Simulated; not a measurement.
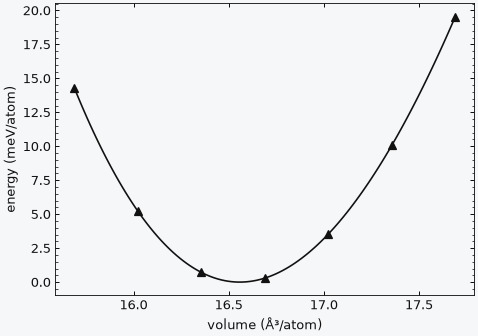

The figure shows the energy against volume for ZnO, space group P6_3/mmc (No. 194).

Structure:
```
Zn O
1.0
     3.28797    0.00000    0.00000
    -1.64398    2.84746    0.00000
     0.00000    0.00000    7.13044
Zn O
2 2
Direct
  0.00000 0.00000 0.25000
  0.00000 0.00000 0.75000
  0.66667 0.33333 0.75000
  0.33333 0.66667 0.25000
```

Computed with an electronic-structure code: all-electron LAPW DFT, no spin polarisation; energies at scaled volumes of the given cell, shape and fractions fixed, counted from the fit's minimum, third-order Birch-Murnaghan fit. Level: PBE.

k mesh 9×9×4; occupations Fermi–Dirac; smearing width 0.05 eV; potentials all electron LAPW, scalar relativistic; program settings basis error eV/atom 0.001.

From this curve and the settings, what does the calculation give for the pressure at the same points?

The pressure falls from 5.54 GPa at volume 15.69 Å³/atom to −5.21 GPa at 17.69 Å³/atom, and changes sign near 16.56 Å³/atom.

```csv
volume (Å³/atom),pressure (GPa)
15.69,5.54
16.02,3.22
16.36,1.15
16.69,-0.71
17.02,-2.37
17.36,-3.87
17.69,-5.21
```

Caveats: the atomic fractions, and in a volume scan the shape, are frozen while scaling, which makes layered, chain and framework solids too stiff.

Time and hardware: the PBE equation of state behind this (4 atoms in its input) took 3.2 min of wall time on 2 threads of Arm Neoverse V1. The host was shared with other jobs. The program was a development build.
